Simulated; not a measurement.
Li2ZrN2. A set of calculations on one system.

Space group P-3m1. The cell comes from a database of computed structures, not from a measurement.

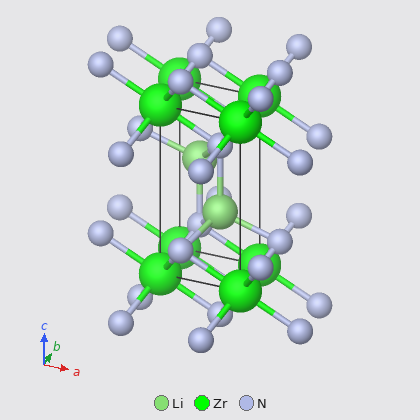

The conventional cell.

The calculation's input:

```
crystal:
  lattice:
    - [3.2783064705, 0.0, 0.0]
    - [-1.6391532353, 2.8390966849, 0.0]
    - [0.0, 0.0, 5.43381109]
  atoms:
    - { symbol: Li, position: [0.66666667, 0.33333333, 0.38357328] }
    - { symbol: Li, position: [0.33333333, 0.66666667, 0.61642672] }
    - { symbol: Zr, position: [0.0, 0.0, 0.0] }
    - { symbol: "N", position: [0.66666667, 0.33333333, 0.77689523] }
    - { symbol: "N", position: [0.33333333, 0.66666667, 0.22310477] }
basis:
  ecutwfc: 420
  fft_grid_basis: typed
kpoints:
  mp_grid: { grid: [9, 9, 6] }
hamiltonian:
  xc: pbe
  pseudopotentials: { kind: paw }
scf:
  occupations: { method: gaussian, width: 0.05 }
output:
  forces: true
  stress: true
  eigenvalues: true
  bader: true
  write_density: true
  volumetric_format: npy
  elf: true
```

Command:

```sh
dft run input.yaml --threads 2 --pin off --max-ram 4096MiB --backend cpu --events-out ev --progress --plain --runs-dir out
```

The picture shows the conventional cell (a = 3.28 Å, b = 3.28 Å, c = 5.43 Å, α = 90.00°, β = 90.00°, γ = 120.00°).

The calculation used an electronic-structure code, DFT PBE, scalar-relativistic, plane waves, PAW.

Core electrons are frozen (PAW), so the maps are meaningful between the atoms, not at the nuclei.

## 1. Bonding charge

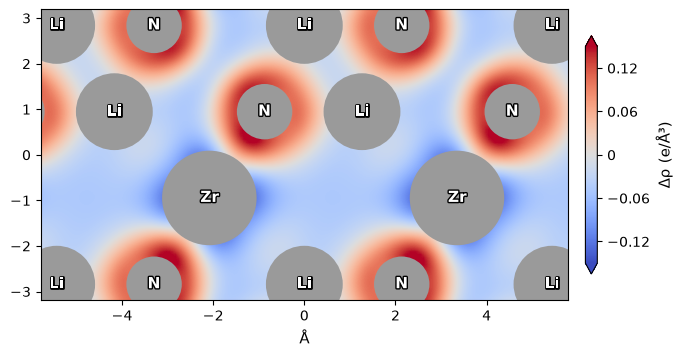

Deformation density (self-consistent density less superposed neutral spherical atoms): a map on the (110) plane of the conventional cell, with grey discs over the atomic cores. Cores are masked to 0.8 Å (Li), 1.0 Å (Zr) and 0.6 Å (N).

Where does charge go when the atoms form this crystal?

Answer. Li–N (2.08 Å): Δρ is +0.06 e/Å³ at the midpoint (close to a masked core, so read it with care).
N–Zr (2.25 Å): Δρ is +0.05 e/Å³ at the midpoint (close to a masked core, so read it with care).
Li–Li (2.28 Å): Δρ is −0.02 e/Å³ at the midpoint.
Li–Zr (2.82 Å): Δρ is −0.04 e/Å³ at the midpoint.
Over the whole cell, outside the masked cores, the largest gain, 0.16 e/Å³, lies 0.7 Å from a nitrogen nucleus, and the largest loss lies at the edge of the masked core of Zr.
The rearranged charge, half the integral of |Δρ|, is about 0.23 e an atom.
Bader charges: Li +0.84, Zr +2.19 and N −1.93 e.

## 2. One group of states

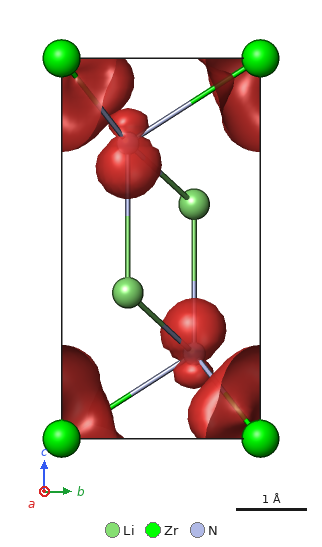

Density of the Kohn–Sham states from +1.8 to +2.4 eV about the valence-band maximum (the bottom of the conduction band), scaled to one electron a cell: red surface at 0.05 1/Å³, in the conventional cell seen along the a axis.

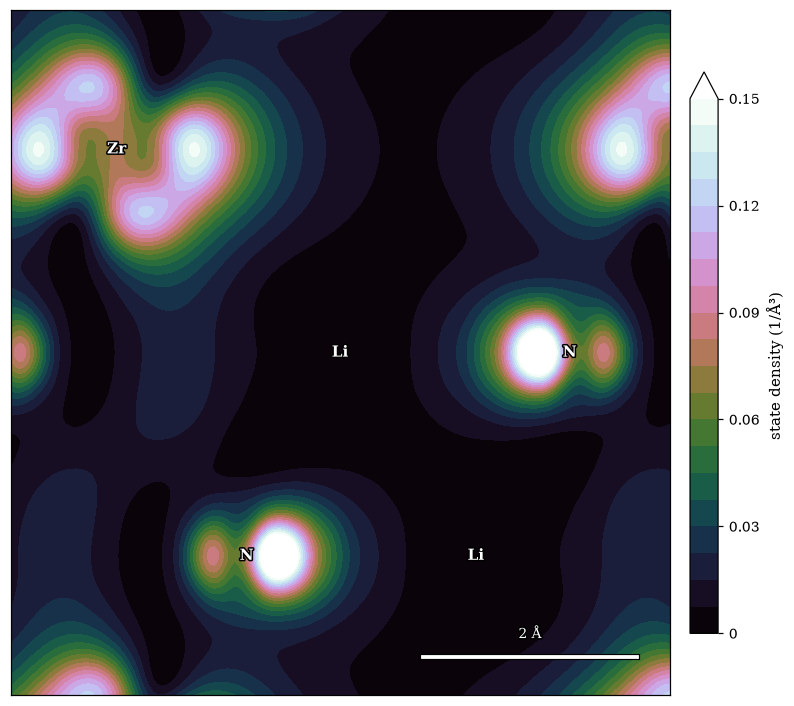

The same field as a map on the (110) plane of the conventional cell.

What is the character of these states?

Answer. Löwdin projections on the PAW files' atomic orbitals give Zr 4d (70 %) and N 2p (25 %).
- In space (atomic cells sized by Bader volumes) the density divides as N about 55 %, Zr about 40 % and Li little. The two measures disagree here: the projection uses a minimal set of atomic orbitals, while the spatial cells share out diffuse density by volume.
- It nearly vanishes midway along the shortest Li–N contact.

## 3. Moving an atom

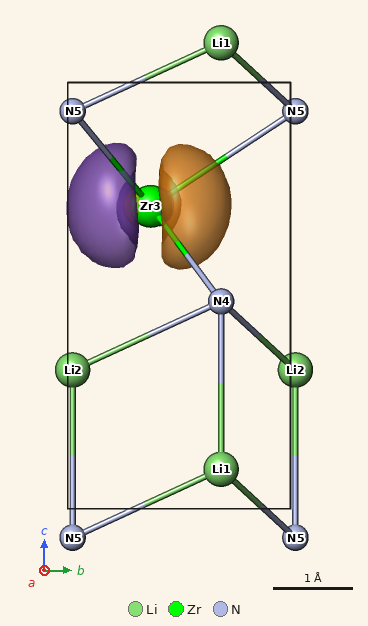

Li2ZrN2: one atom of the 5-atom cell (and its periodic copies) was moved a little. Density after less density before, orange at +0.1 and purple at −0.1 e/Å³, seen along the a axis; cell a = 3.28 Å, b = 3.28 Å, c = 5.43 Å, α = 90.00°, β = 90.00°, γ = 120.00°. The lobes lie largely inside the PAW sphere, where the density is a smoothed one.

Which atom moved, and which way?

Answer. Zr3 moved towards the orange lobe, to the right in the picture. In the run the shift was 0.05 Å along [1 2 0] in the axes of the cell drawn.

How much does the computed force on the atom change?

Answer. The force on it changes by 0.22 eV/Å along the move, against it: a stiffness of about 4.3 eV/Å² for this sublattice shift.

Run times: 30 s (base cell), 3.5 s (state densities) and 40 s (moved atom), on 2 threads of Arm Neoverse N1 (shared host).
